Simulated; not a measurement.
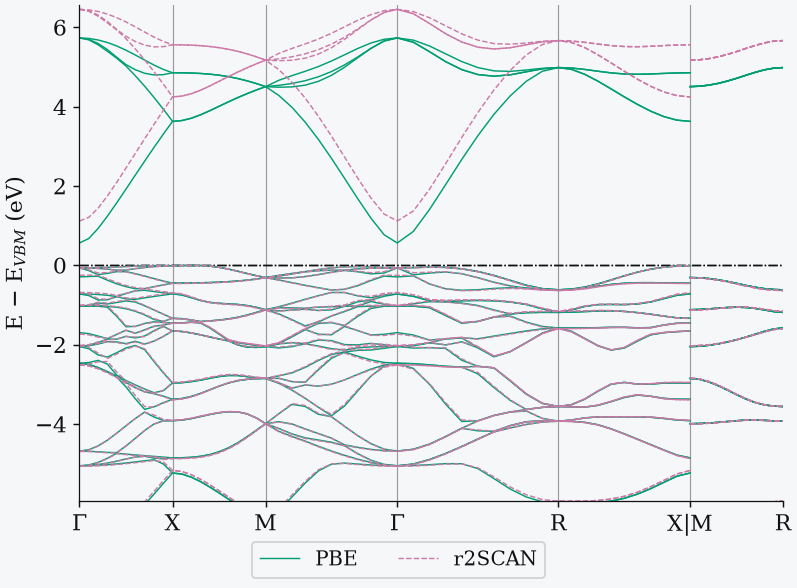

Band structures of SnO₂, space group Pa-3, 12 atoms in the cell (cubic a = 5.175 Å), by two methods on the same cell. Each is counted from its own valence-band top.

How do the methods compare?

Answer. PBE gives a gap of 0.56 eV along the path and r2SCAN gives a gap of 1.12 eV along the path. Over the top 3 filled bands the two differ by 0.01 eV on average.

Settings. PBE: built-in PAW, no spin polarisation, no spin-orbit coupling, 5×5×5 k mesh, 420 eV cutoff, Fermi-Dirac smearing of 0.05 eV. r2SCAN: built-in PAW, no spin polarisation, no spin-orbit coupling, 5×5×5 k mesh, 500 eV cutoff, Fermi-Dirac smearing of 0.05 eV.

The cell is at −1 GPa in PBE and −9 GPa in r2SCAN. LDA, GGA and most meta-GGA functionals understate gaps. The usual form of SnO2 is rutile. r2SCAN: the PAW data sets were made with another functional.

Wall times with 12 atoms in the input: PBE band structure, 6.5 s on 4 threads of AMD EPYC 7R13 (Zen 3); r2SCAN band structure, 14 s on 4 threads of AMD EPYC 7R43 (Zen 3). Each time covers all that its run computed. The hosts were shared, so the times are rough. The program was a development build.
